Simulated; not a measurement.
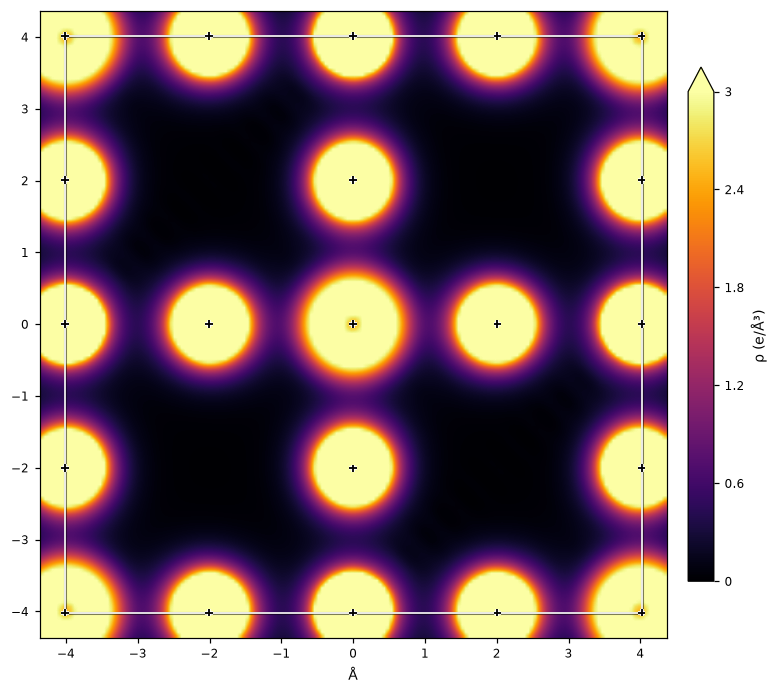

The valence charge density (pseudo) on a plane through atoms (crosses mark nuclei in the plane).

Computed with DFT, r2SCAN+rVV10, plane waves, PAW.

Candidates:
A. Cs2ZrI6, a = 9.82 Å, b = 9.82 Å, c = 4.27 Å, α = 90.00°, β = 90.00°, γ = 120.00°. Space group P-62m; a structure from a database of computed crystals, not necessarily the ambient phase; started from the Ba2SrI6-189 prototype, which need not be the ambient phase.
B. ZrZnF6, a = 8.03 Å, b = 8.03 Å, c = 8.03 Å, α = 90.00°, β = 90.00°, γ = 90.00°. Space group Fm-3m; a structure from a database of computed crystals, not necessarily the ambient phase; started from the database structure prototype, which need not be the ambient phase.
C. SiO2, a = 4.18 Å, b = 4.18 Å, c = 2.67 Å, α = 90.00°, β = 90.00°, γ = 90.00°. Space group P4₂/mnm; a structure from a database of computed crystals, not necessarily the ambient phase; started from the MgH2-136 prototype, which need not be the ambient phase.

Which system is this?

Answer. Candidate B: ZrZnF6 on the (100) plane of the conventional cell, which holds Zr, Zn and F. Zn–F (2.01 Å): the density is about 0.45 e/Å³ at the midpoint. Zr–F (2.01 Å): ρ is about 0.75 e/Å³ halfway.

Wall times: r2SCAN+rVV10 single point (8 atoms), 7.2 s on 4 threads of Arm Neoverse V1; r2SCAN+rVV10 relaxation (2 runs, 6 to 9 atoms), 27 s to 6.8 min each on 2 to 4 threads of Arm Neoverse V2. Each time covers all that its run computed. The hosts were shared, so the times are rough. The program was a development build.
